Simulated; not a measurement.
A series of calculations on BN

### Relaxation

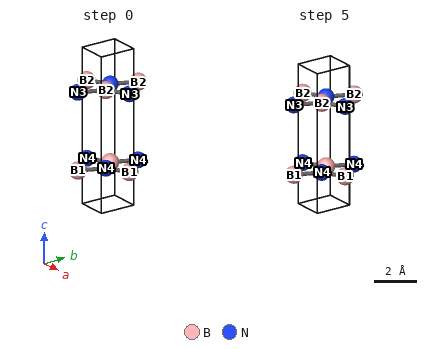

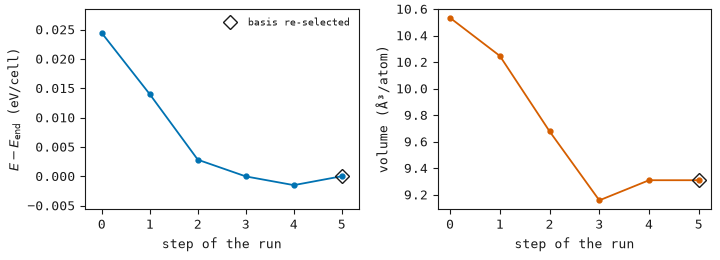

First and last geometry of a relaxation of a crystal of BN (set up in P6_3/mmc), with the history of the run. The picture is a ball-and-stick view of the cell of the calculation, seen slightly off an axis.

Level of theory: DFT r2SCAN, scalar-relativistic, plane waves, PAW.

Input
```yaml
crystal:
  lattice:
    - [2.5124282281, 0.0, 0.0]
    - [-1.2562141141, 2.1758266707, 0.0]
    - [0.0, 0.0, 7.707265]
  atoms:
    - { symbol: B, position: [0.33333333, 0.66666667, 0.25] }
    - { symbol: B, position: [0.66666667, 0.33333333, 0.75] }
    - { symbol: "N", position: [0.33333333, 0.66666667, 0.75] }
    - { symbol: "N", position: [0.66666667, 0.33333333, 0.25] }
basis:
  ecutwfc: 500
kpoints:
  mp_grid: { grid: [12, 12, 4] }
hamiltonian:
  xc: r2scan
scf:
  occupations: { method: gaussian, width: 0.02 }
output:
  forces: true
  stress: true
  eigenvalues: true
relax:
  adjacent_minimum: "off"
  f_tol: 0.005
  max_steps: 80
  cell: { stress_tol: 0.05 }
```

Launched with:
```bash
dft run input.yaml --threads 1 --pin off --max-ram 2560MiB --backend cpu --events-out ev --progress --plain --runs-dir out
```

Did the run converge, and what did it change?

It converged. No atom moves by more than 0.005 Å relative to the cell. Cell: a = b 2.512 → 2.501 Å (−0.5 %), c 7.707 → 6.874 Å (−10.8 %). Volume −11.6 %. Some distances before and after: B1–N4 1.451 → 1.444 Å. The space group stays P6_3/mmc (No. 194). Over 4 accepted moves (5 points after the start) the energy falls by 24.4 meV per cell of the calculation. All forces vanish by symmetry, so only the cell relaxes. The pressure goes from −3.25 to 0.00 GPa. The SCF was repeated once at an unchanged geometry on a basis and grid sized afresh for the cell, which shifted the energy by 1.5 meV per cell of the calculation at most. Cost: 30 s on 1 thread of Arm Neoverse V1, on a shared host, peak memory 0.43 GiB.

```json
{"step": "0", "E − E(0), meV/atom": "0.00", "pressure, GPa": "-3.25", "volume, Å³/atom": "10.533", "note": ""}
{"step": "1", "E − E(0), meV/atom": "-2.61", "pressure, GPa": "-1.37", "volume, Å³/atom": "10.246", "note": ""}
{"step": "2", "E − E(0), meV/atom": "-5.40", "pressure, GPa": "0.82", "volume, Å³/atom": "9.677", "note": ""}
{"step": "3", "E − E(0), meV/atom": "-6.11", "pressure, GPa": "1.72", "volume, Å³/atom": "9.157", "note": ""}
{"step": "4", "E − E(0), meV/atom": "-6.48", "pressure, GPa": "-0.01", "volume, Å³/atom": "9.309", "note": ""}
{"step": "5", "E − E(0), meV/atom": "-6.10", "pressure, GPa": "0.00", "volume, Å³/atom": "9.309", "note": "same geometry, new basis"}
```

### Relaxation

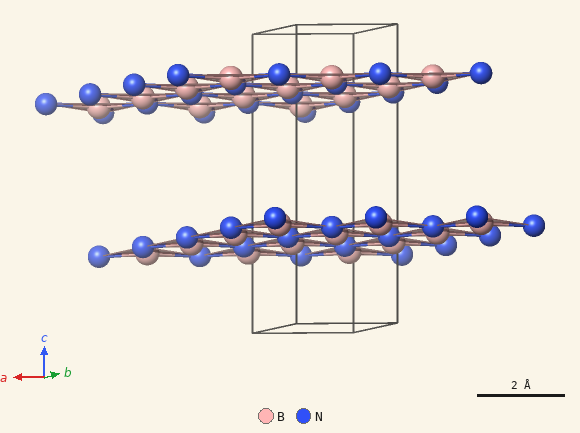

This is the input geometry for a relaxation of a crystal of BN (set up in P2_1/m). A polyhedral model of the cell of the calculation, repeated 3 × 4 × 1 with one cell outlined, seen from a free direction.

Case: uniaxial strain along a of -6.0 %; b, c and atoms relaxed.

All numbers below come from DFT r2SCAN, scalar-relativistic, plane waves, PAW.

Input file:
```yaml
crystal:
  lattice:
    - [2.3508708835, 0.0, 0.0]
    - [-1.1754354418, 2.1983538455, 0.0]
    - [0.0, 0.0, 6.9773766389]
  atoms:
    - { symbol: B, position: [0.3269127975, 0.653611873, 0.25] }
    - { symbol: B, position: [0.6730872025, 0.346388127, 0.75] }
    - { symbol: "N", position: [0.343307319, 0.6869789354, 0.75] }
    - { symbol: "N", position: [0.656692681, 0.3130210646, 0.25] }
basis:
  ecutwfc: 500
kpoints:
  mp_grid: { grid: [12, 12, 4] }
hamiltonian:
  xc: r2scan
scf:
  occupations: { method: gaussian, width: 0.02 }
output:
  forces: true
  stress: true
  eigenvalues: true
relax:
  adjacent_minimum: "off"
  f_tol: 0.008
  max_steps: 40
  cell: { stress_tol: 0.015, fix: [a, angles] }
```

Run as
```bash
dft run input.yaml --threads 1 --pin off --max-ram 2560MiB --backend cpu --events-out ev --progress --plain --runs-dir out
```

Where does the relaxation end?

Answer. Over 4 accepted moves (5 points after the start) the energy falls by 1.2 meV per atom. Largest force component: 0.44 eV/Å at the start, 0.0003 eV/Å at the end. Pressure: 18.74 GPa at the start and 19.21 GPa at the end. The SCF was repeated once at an unchanged geometry on a basis and grid sized afresh for the cell, which shifted the energy by less than 0.05 meV per atom at most. The largest moves relative to the cell, 0.019 Å, are those of N3 and N4. N4 goes along [−1 −2 0]. Largest moves by element: N 0.019 Å, B 0.010 Å. The drawn cell changes as follows: a unchanged at 2.351 Å, b 2.493 → 2.490 Å (−0.1 %), c 6.977 → 6.880 Å (−1.4 %); the volume changes by −1.5 %. Among the contacts that change: B1–N4 1.450 → 1.439 Å, B1–N4 (another image) 1.393 → 1.398 Å.

The end point in the same view:

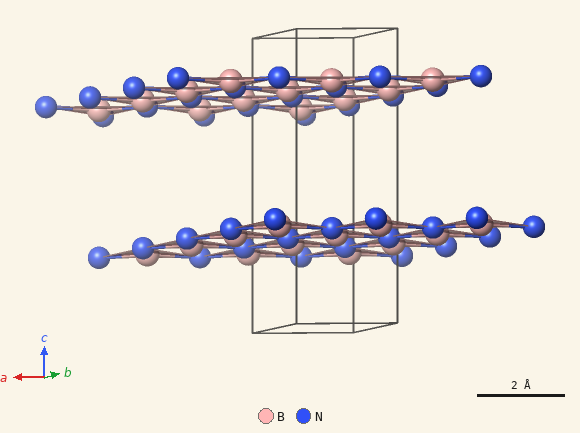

### Series

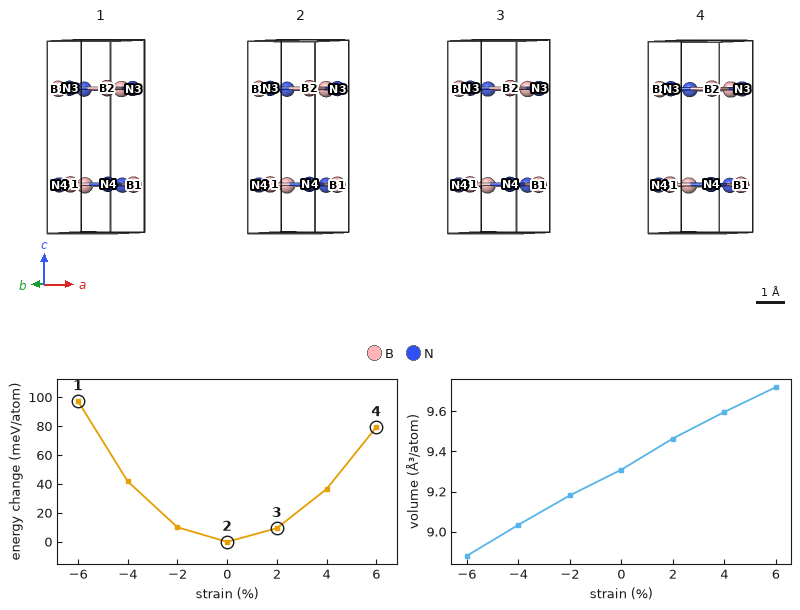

Members of a series of calculations on solid BN (set up in P6_3/mmc), marked on the first curve. A ball-and-stick model of the conventional cell (2 times the calculation's cell), seen from a free direction. Lengths and directions refer to the drawn axes.

Method: DFT r2SCAN, scalar-relativistic, plane waves, PAW. Settings: plane-wave cutoff 500 eV; k-point mesh 12 × 12 × 4; occupations gaussian; smearing width 0.02 eV; no spin polarisation.

Question: Which kind of strain is it, and how does the structure respond?

Answer: Uniaxial strain along a; b, c and atoms relaxed. 1 (strain −6.0 %): energy change 97.3 meV/atom, volume 8.88 Å³ per atom. 2 (strain 0.0 %): energy change 0.0 meV/atom, volume 9.31 Å³ per atom. 3 (strain 2.0 %): energy change 9.5 meV/atom, volume 9.46 Å³ per atom. 4 (strain 6.0 %): energy change 79.3 meV/atom, volume 9.72 Å³ per atom. The rest compares 1 with 4. Cell: a 2.351 → 2.651 Å (+12.8 %), b 4.392 → 4.278 Å (−2.6 %), c 6.880 → 6.857 Å (−0.3 %), γ 90.0° → 90.1°. Volume +9.5 %. Near-neighbour distances before and after: B–N 1.398 → 1.497 Å.
